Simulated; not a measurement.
Run report: Pt, geometry relaxation (part 1 of 3)

The run: geometry relaxation of Pt (defect cell, 17 atoms in the cell). Method and program: DFT PBE, scalar-relativistic, plane waves, PAW, no spin polarisation.

The structure derives from a Materials Project entry. It belongs to a series of runs on one base structure; here: Pt interstitial, charge +0, atoms relaxed at the host's cell.

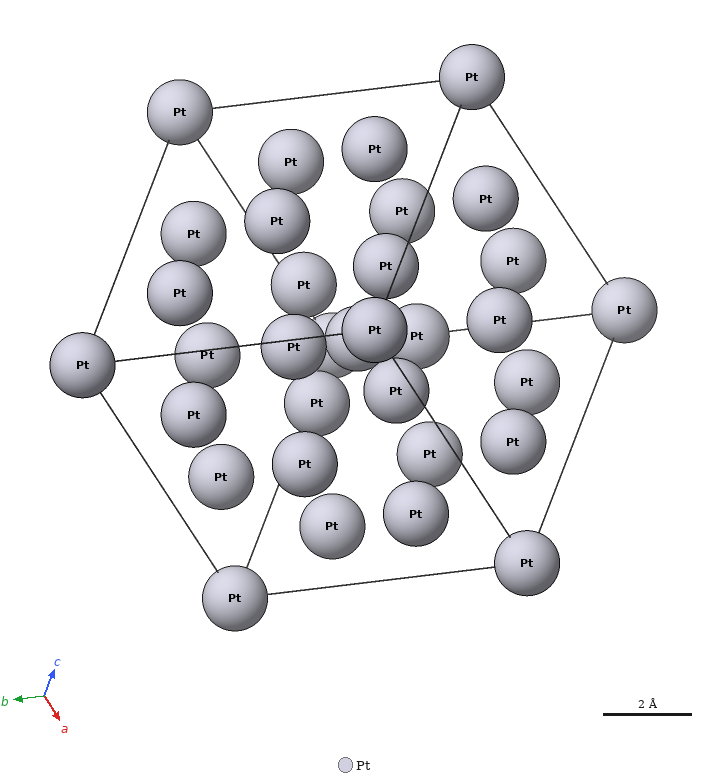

Fig. 1: The structure as given in the input (spheres-only view of the cell of the calculation, seen at an oblique angle).

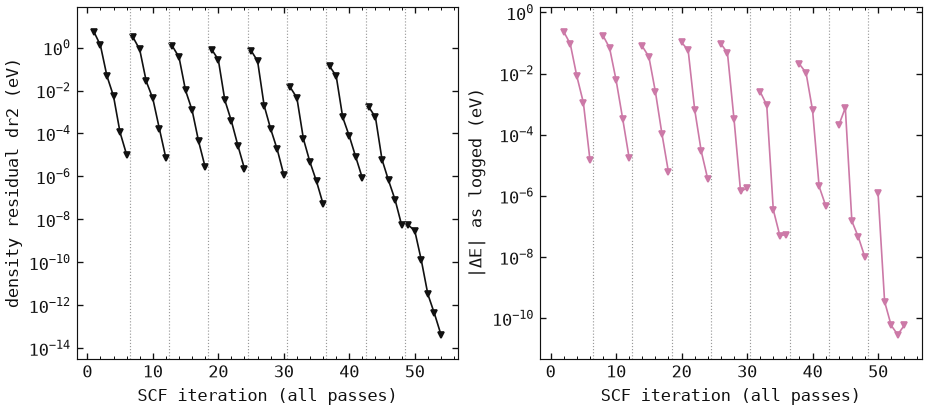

Fig. 2: Convergence of the self-consistent field: density residual dr2 and size of the energy change against the SCF iteration. The dotted lines part the SCF passes of the relaxation: geometry steps, rejected trials and re-solves on a re-selected basis. The 9 passes take 6 iterations each, 54 in all.

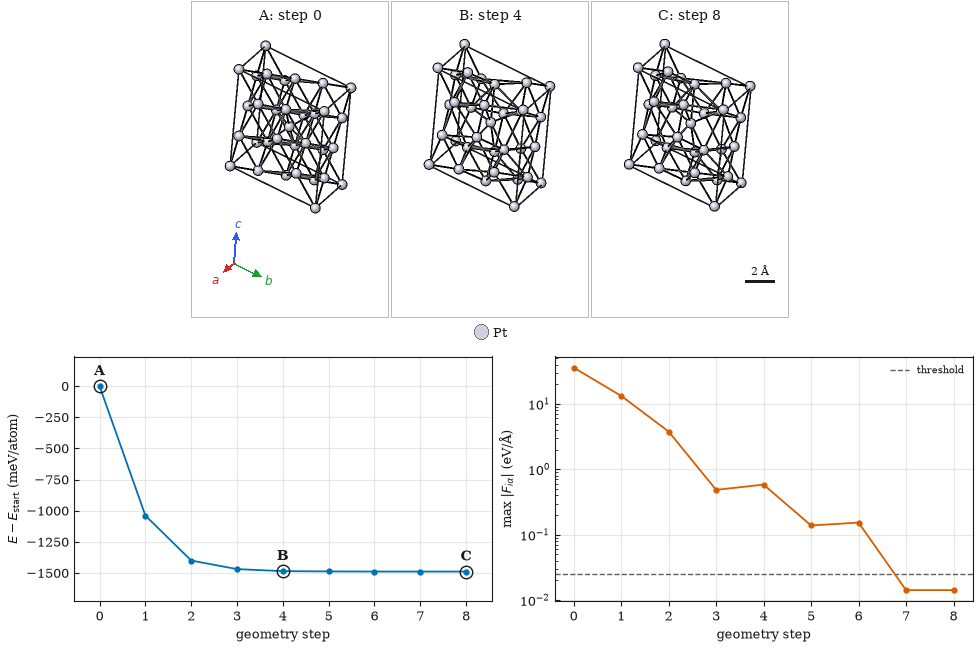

Fig. 3: Frames of the relaxation (ball-and-stick view of the cell of the calculation, seen slightly off an axis) above the curves, on which the letters mark them (the first geometry is step 0 here and step 1 in the log).

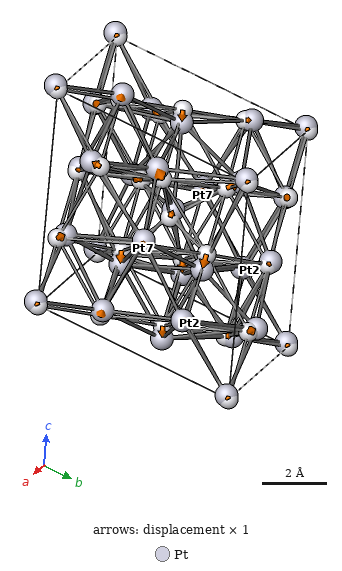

Fig. 4: Start (faint) and end (solid) with the displacements as orange arrows, at true length (ball-and-stick view of the cell of the calculation, seen slightly off an axis). Over 8 geometry steps the energy falls by 1488 meV per atom. Largest force component: 36 eV/Å at the start, 0.014 eV/Å at the end. The largest moves, 0.51 Å, are those of Pt3, Pt5 and Pt9. The cell stays as it was. Among the contacts that change: Pt3–Pt5 2.739 → 3.529 Å, Pt5–Pt11 2.856 → 3.638 Å, Pt5–Pt6 2.775 → 3.553 Å, Pt3–Pt9 2.786 → 3.555 Å. Near contacts open: Pt3–Pt5 (2.74 → 3.53 Å), Pt5–Pt6 (2.77 → 3.55 Å). Among the angles that change: Pt3–Pt17–Pt10 92.8° → 66.7°, Pt3–Pt17–Pt6 83.8° → 66.7°, Pt6–Pt17–Pt9 173.8° → 157.1°. (Atoms are counted from 1 in the order of the input.)

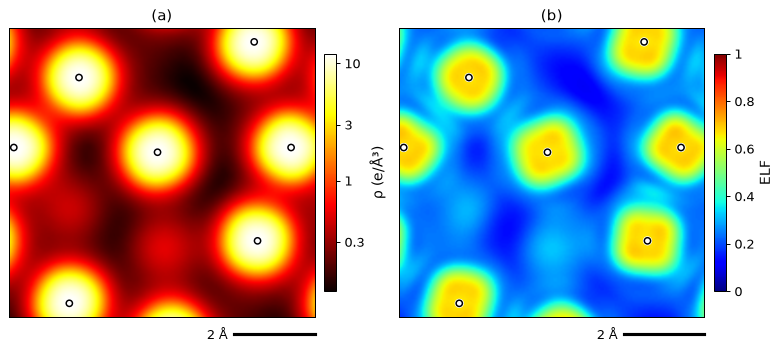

Fig. 5: (a) valence charge density (pseudo); (b) ELF on the (100) plane of the calculation cell. Circles mark the nuclei in the plane (Pt). Atoms in the plane: Pt. Pt–Pt (2.37 Å): ρ is about 0.81 e/Å³ halfway; the ELF is about 0.35 at the midpoint (metallic bonding. Pt–Pt (2.46 Å): ρ at the midpoint is about 0.68 e/Å³; the ELF is about 0.35 at the midpoint (metallic bonding. Pt–Pt (2.69 Å): the density is about 0.44 e/Å³ at the midpoint; the ELF is about 0.30 at the midpoint; no localised pair between them. Away from the nuclei the density in this plane falls to 0.11 e/Å³ at its lowest. The strong features right at Pt lie inside the PAW spheres (semicore, d or f shells) and say nothing about bonding. The plotted fields are those of the smooth pseudo-waves, so they aren't physical inside the PAW spheres.

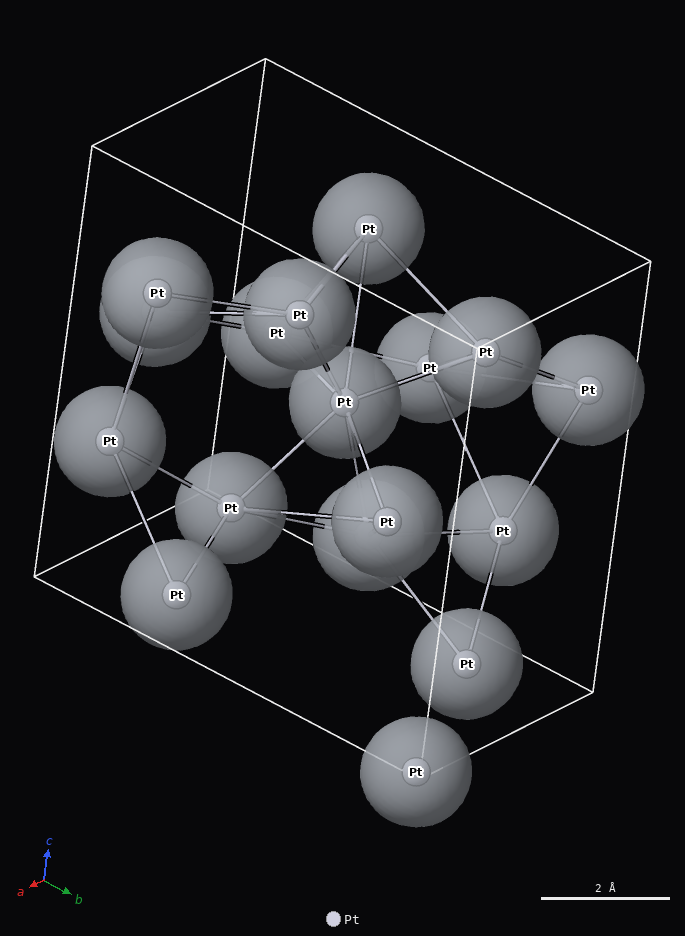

Fig. 6: Isosurface of the valence electron density at 1.5 e/Å³ (grey), seen slightly off an axis. Sticks mark near contacts. The outline is the calculation cell. At this value the density breaks into separate islands; it holds about 70 % of the electrons treated as valence (semicore included). It is pinched off along the Pt–Pt (2.37 Å), Pt–Pt (2.46 Å), Pt–Pt (2.53 Å) and Pt–Pt (2.58 Å) contacts. On the grid the lowest density along these lines, outside the cores, is 0.82 e/Å³ (Pt–Pt, 2.37 Å), 0.68 e/Å³ (Pt–Pt, 2.46 Å), 0.59 e/Å³ (Pt–Pt, 2.53 Å) and 0.55 e/Å³ (Pt–Pt, 2.58 Å).

The input that produced these results follows, with the program's output.

## Input
```yaml
crystal:
  lattice:
    - [-3.9702307194, 3.9702307194, -3.9702307194]
    - [3.9702307194, -3.9702307194, -3.9702307194]
    - [-3.9702307194, -3.9702307194, 3.9702307194]
  atoms:
    - { symbol: Pt, position: [0.25, 0.75, 0.0] }
    - { symbol: Pt, position: [0.0, 0.75, 0.25] }
    - { symbol: Pt, position: [0.7445940774, 0.7533170847, 0.5015750222] }
    - { symbol: Pt, position: [0.5, 0.5, 0.0] }
    - { symbol: Pt, position: [0.5060590041, 0.7570062141, 0.7508697272] }
    - { symbol: Pt, position: [0.2744478762, 0.5059057916, 0.2571602348] }
    - { symbol: Pt, position: [0.0, 0.5, 0.5] }
    - { symbol: Pt, position: [0.75, 0.25, 0.0] }
    - { symbol: Pt, position: [0.7578284035, 0.4992546051, 0.7432721868] }
    - { symbol: Pt, position: [0.4747298586, 0.2509472945, 0.2328171461] }
    - { symbol: Pt, position: [0.2315755356, 0.2490389407, 0.5009007992] }
    - { symbol: Pt, position: [0.0, 0.0, 0.0] }
    - { symbol: Pt, position: [0.0, 0.25, 0.75] }
    - { symbol: Pt, position: [0.75, 0.0, 0.25] }
    - { symbol: Pt, position: [0.5, 0.0, 0.5] }
    - { symbol: Pt, position: [0.25, 0.0, 0.75] }
    - { symbol: Pt, position: [0.5039871076, 0.4870662271, 0.4986378657] }
basis:
  ecutwfc: 420
  xc_grid: 2
kpoints:
  mp_grid: { grid: [5, 5, 5], shift: [0.0, 0.0, 0.0] }
hamiltonian:
  xc: pbe
scf:
  occupations: { method: gaussian, width: 0.1 }
output:
  forces: true
  stress: false
  eigenvalues: true
  write_density: true
  write_potential: true
  elf: true
  volumetric_format: npy
relax:
  adjacent_minimum: "off"
  f_tol: 0.025
  max_steps: 45
```

Launched with:
```bash
dft run input.yaml --threads 4 --pin off --max-ram 8192MiB --backend cpu --events-out ev --progress --plain --runs-dir out
```

## Log
```
Engine: dft, x86_64-unknown-linux-gnu
Pseudopotentials: kind: paw
Pseudopotential: Pt, paw, valence charge 18, recommended cutoff 420 eV (normal), Pt.paw
Functional definition: PBE
  parameter kappa = 0.804
  parameter beta = 0.06672455060314922
  exchange = pbe_x(kappa = kappa, mu = beta*pi^2/3)
  correlation = pbe_c(beta = beta)
Crystal: 17 atoms, lattice volume = 250.327 Å³
Basis set: ecut = 420 eV, 4921 PW (Γ), exchange–correlation on 96×96×96 points (8 copies of the dense FFT grid, shifted against one another)
Bands: 184, of which v1, the nominal top of the filled ones, is band 153 counted from 1 (152 counted from 0)
Symmetry: 1 space group operations
Space group: P1 (ITA 1), of the structure as read, at distance tolerance 6.3e-5 Å
k-points: 63 of 125 (time reversal used)
Non-local potential: Pt, projectors of the file, l = 0: 3, l = 1: 2, l = 2: 2, l = 3: 1
PAW form: soft (Blöchl's): semilocal exchange-correlation on the pseudo side does not see the compensation charge
PAW one-centre angular grid: Pt, 590 points (default); XC on 64 Gauss nodes
Initial density: superposition of atomic densities (neutral atoms: chi_scale 0, normalization atom), corrected by the library's trained network
Initial wavefunctions: pseudopotential atomic-orbital guess
Functional: x = pbe(κ = 0.804, μ = 0.2195149727645171), c = pbe(β = 0.06672455060314922)
SCF iter   1: F=—  HF=-212858.918063 eV  |F-HF|=—  |Δ(HF+E_count)|=         —  Δρ=2.92e-2  dr2=5.52e0  ethr=1.77e-3  ⟨swp⟩=5.0  Hψ=40954  notcnv=0  defer=542
preconditioner: auto → Kerker (q_TF=auto, 2.821 Å⁻¹)  [metal: Δε(μ)=0.000 eV  Ē_g=9.287 eV  σ=0.100 eV  W_gap=0.00  n_scr=86 (ndim 8)  ℏωp=30.6 eV  f_vac=0.000  D(μ)=15.28/eV (n_scr^D=140)]
SCF iter   2: F=—  HF=-212858.682394 eV  |F-HF|=—  |Δ(HF+E_count)|=   2.36e-1  Δρ=1.23e-2  dr2=1.28e0  ethr=1.77e-3  ⟨swp⟩=1.3  Hψ=13376  notcnv=0  defer=603
SCF iter   3: F=—  HF=-212858.588638 eV  |F-HF|=—  |Δ(HF+E_count)|=   9.38e-2  Δρ=2.95e-3  dr2=4.72e-2  ethr=4.17e-4  ⟨swp⟩=1.0  Hψ=10222  notcnv=0  defer=802
SCF iter   4: F=—  HF=-212858.580356 eV  |F-HF|=—  |Δ(HF+E_count)|=   8.28e-3  Δρ=7.42e-4  dr2=5.53e-3  ethr=1.54e-5  ⟨swp⟩=2.0  Hψ=14178  notcnv=0  defer=802
SCF iter   5: F=—  HF=-212858.579224 eV  |F-HF|=—  |Δ(HF+E_count)|=   1.13e-3  Δρ=2.09e-4  dr2=1.12e-4  ethr=1.81e-6  ⟨swp⟩=1.2  Hψ=10593  notcnv=0  defer=977
SCF iter   6: F=-212858.579202 eV  HF=-212858.579209 eV  |F-HF|=6.80e-6  |Δ(HF+E_count)|=   1.55e-5  Δρ=5.37e-5  dr2=1.04e-5  ethr=5.11e-9  ⟨swp⟩=12.7  Hψ=97802  notcnv=0
SCF 1 converged in 6 iterations: F = -212858.579202 eV  dr2 = 1.04e-5
  greatest PAW one-centre occupation: 1.007 electrons in one spin orbital (limit 2), on the Pt atom at site 16 (counted from 0), in its partial waves of l = 1
relax step   1: F+E_penalty+E_count = -212858.57920187 eV  Δ(F+E_penalty+E_count) = +0.000e0 eV  max|allowed force component| = 3.590e1 eV/Å  Δτ_max = 0.0000 Å  (6 SCF iters, dr2 threshold 1.56e-5 eV, accepted)
Initial density: handed on by an earlier stage of this run
Initial wavefunctions: those handed on with the density
iter 1 solved again at ethr=9.59e-4 eV; its pass at ethr=3.10e-3 eV (dr2=2.94e0 eV) is discarded
SCF iter   1: F=—  HF=-212876.486444 eV  |F-HF|=—  |Δ(HF+E_count)|=         —  Δρ=2.75e-2  dr2=2.95e0  ethr=9.59e-4  ⟨swp⟩=1.0  Hψ=46610  notcnv=0  defer=1233
preconditioner: auto → Kerker (q_TF=auto, 2.821 Å⁻¹)  [metal: Δε(μ)=0.003 eV  Ē_g=9.124 eV  σ=0.100 eV  W_gap=0.01  n_scr=86 (ndim 8)  ℏωp=30.6 eV  f_vac=0.000  D(μ)=23.77/eV (n_scr^D=320)]
SCF iter   2: F=—  HF=-212876.311197 eV  |F-HF|=—  |Δ(HF+E_count)|=   1.75e-1  Δρ=1.37e-2  dr2=8.14e-1  ethr=9.59e-4  ⟨swp⟩=1.6  Hψ=10274  notcnv=0  defer=1233
SCF iter   3: F=—  HF=-212876.241349 eV  |F-HF|=—  |Δ(HF+E_count)|=   6.98e-2  Δρ=1.98e-3  dr2=2.68e-2  ethr=2.66e-4  ⟨swp⟩=1.1  Hψ=10214  notcnv=0  defer=1233
SCF iter   4: F=—  HF=-212876.235247 eV  |F-HF|=—  |Δ(HF+E_count)|=   6.10e-3  Δρ=6.29e-4  dr2=4.28e-3  ethr=8.75e-6  ⟨swp⟩=2.1  Hψ=17807  notcnv=0  defer=1288
SCF iter   5: F=—  HF=-212876.234909 eV  |F-HF|=—  |Δ(HF+E_count)|=   3.38e-4  Δρ=2.24e-4  dr2=1.69e-4  ethr=1.40e-6  ⟨swp⟩=2.1  Hψ=12964  notcnv=0  defer=1297
SCF iter   6: F=-212876.234888 eV  HF=-212876.234892 eV  |F-HF|=3.71e-6  |Δ(HF+E_count)|=   1.70e-5  Δρ=4.72e-5  dr2=7.14e-6  ethr=3.27e-8  ⟨swp⟩=13.7  Hψ=91446  notcnv=0
SCF 2 converged in 6 iterations: F = -212876.234888 eV  dr2 = 7.14e-6
  greatest PAW one-centre occupation: 1.000 electrons in one spin orbital (limit 2), on the Pt atom at site 16 (counted from 0), in its partial waves of l = 0
relax step   2: F+E_penalty+E_count = -212876.23488822 eV  Δ(F+E_penalty+E_count) = -1.766e1 eV  max|allowed force component| = 1.329e1 eV/Å  Δτ_max = 0.1949 Å  (6 SCF iters, dr2 threshold 1.00e-4 eV, accepted)
iter 1 solved again at ethr=3.73e-4 eV; its pass at ethr=3.10e-3 eV (dr2=1.14e0 eV) is discarded
SCF iter   1: F=—  HF=-212882.484152 eV  |F-HF|=—  |Δ(HF+E_count)|=         —  Δρ=2.09e-2  dr2=1.15e0  ethr=3.73e-4  ⟨swp⟩=1.2  Hψ=41255  notcnv=0  defer=1128
preconditioner: auto → Kerker (q_TF=auto, 2.821 Å⁻¹)  [metal: Δε(μ)=0.001 eV  Ē_g=9.025 eV  σ=0.100 eV  W_gap=0.01  n_scr=86 (ndim 8)  ℏωp=30.6 eV  f_vac=0.000  D(μ)=25.83/eV (n_scr^D=320)]
SCF iter   2: F=—  HF=-212882.406065 eV  |F-HF|=—  |Δ(HF+E_count)|=   7.81e-2  Δρ=1.09e-2  dr2=3.62e-1  ethr=3.73e-4  ⟨swp⟩=1.0  Hψ=10272  notcnv=0  defer=1128
SCF iter   3: F=—  HF=-212882.370077 eV  |F-HF|=—  |Δ(HF+E_count)|=   3.60e-2  Δρ=1.24e-3  dr2=1.01e-2  ethr=1.18e-4  ⟨swp⟩=1.5  Hψ=11640  notcnv=0  defer=1128
SCF iter   4: F=—  HF=-212882.367538 eV  |F-HF|=—  |Δ(HF+E_count)|=   2.54e-3  Δρ=3.81e-4  dr2=1.22e-3  ethr=3.29e-6  ⟨swp⟩=2.1  Hψ=22615  notcnv=0  defer=1293
SCF iter   5: F=—  HF=-212882.367431 eV  |F-HF|=—  |Δ(HF+E_count)|=   1.07e-4  Δρ=1.34e-4  dr2=4.27e-5  ethr=3.98e-7  ⟨swp⟩=1.9  Hψ=11821  notcnv=0  defer=1293
SCF iter   6: F=-212882.367423 eV  HF=-212882.367425 eV  |F-HF|=1.37e-6  |Δ(HF+E_count)|=   5.92e-6  Δρ=2.92e-5  dr2=2.68e-6  ethr=1.39e-8  ⟨swp⟩=14.9  Hψ=90060  notcnv=0
SCF 3 converged in 6 iterations: F = -212882.367423 eV  dr2 = 2.68e-6
  Residual-converged pass: ⟨swp⟩=1.0  Hψ=11846  notcnv=0  max |occ|·‖R‖ = 7.0e-9 eV (tolerance 1.0e-8 eV)  dr2=2.68e-6  dr2_onsite=2.19e-7  max |Δocc| = 7.5e-11
relax step   3: F+E_penalty+E_count = -212882.36742339 eV  Δ(F+E_penalty+E_count) = -6.133e0 eV  max|allowed force component| = 3.785e0 eV/Å  Δτ_max = 0.1776 Å  (6 SCF iters, dr2 threshold 1.00e-4 eV, accepted)
iter 1 solved again at ethr=2.64e-4 eV; its pass at ethr=3.10e-3 eV (dr2=8.07e-1 eV) is discarded
SCF iter   1: F=—  HF=-212883.703297 eV  |F-HF|=—  |Δ(HF+E_count)|=         —  Δρ=2.65e-2  dr2=8.09e-1  ethr=2.64e-4  ⟨swp⟩=1.1  Hψ=44810  notcnv=0  defer=1232
preconditioner: auto → Kerker (q_TF=auto, 2.821 Å⁻¹)  [metal: Δε(μ)=0.002 eV  Ē_g=9.022 eV  σ=0.100 eV  W_gap=0.01  n_scr=86 (ndim 8)  ℏωp=30.6 eV  f_vac=0.000  D(μ)=25.19/eV (n_scr^D=320)]
SCF iter   2: F=—  HF=-212883.598093 eV  |F-HF|=—  |Δ(HF+E_count)|=   1.05e-1  Δρ=1.48e-2  dr2=2.78e-1  ethr=2.64e-4  ⟨swp⟩=1.0  Hψ=10280  notcnv=0  defer=1232
SCF iter   3: F=—  HF=-212883.539676 eV  |F-HF|=—  |Δ(HF+E_count)|=   5.84e-2  Δρ=1.21e-3  dr2=3.55e-3  ethr=9.09e-5  ⟨swp⟩=2.0  Hψ=15507  notcnv=0  defer=1232
SCF iter   4: F=—  HF=-212883.539014 eV  |F-HF|=—  |Δ(HF+E_count)|=   6.62e-4  Δρ=2.81e-4  dr2=3.80e-4  ethr=1.16e-6  ⟨swp⟩=2.0  Hψ=19969  notcnv=0  defer=1235
iter 5 did not close the SCF: its close was put off for the readings that it lacked (scf_convergence_deferred on its scf_iter line)
SCF iter   5: F=-212883.538964 eV  HF=-212883.538985 eV  |F-HF|=2.10e-5  |Δ(HF+E_count)|=   2.90e-5  Δρ=6.46e-5  dr2=2.71e-5  ethr=1.24e-7  ⟨swp⟩=2.0  Hψ=14942  notcnv=0  defer=1235
SCF iter   6: F=-212883.538979 eV  HF=-212883.538981 eV  |F-HF|=1.79e-6  |Δ(HF+E_count)|=   3.51e-6  Δρ=1.89e-5  dr2=2.28e-6  ethr=8.84e-9  ⟨swp⟩=12.7  Hψ=87291  notcnv=0
SCF 4 converged in 6 iterations: F = -212883.538979 eV  dr2 = 2.28e-6
relax step   4: F+E_penalty+E_count = -212883.53897932 eV  Δ(F+E_penalty+E_count) = -1.172e0 eV  max|allowed force component| = 4.856e-1 eV/Å  Δτ_max = 0.2000 Å  (6 SCF iters, dr2 threshold 1.00e-4 eV, accepted)
```

Run time: the PBE relaxation behind this (17 atoms in its input) took 17 min on 4 threads of Intel Xeon at 2.7 GHz, with a peak memory of 2.7 GiB. The machine was shared with other jobs. The program was a development build.
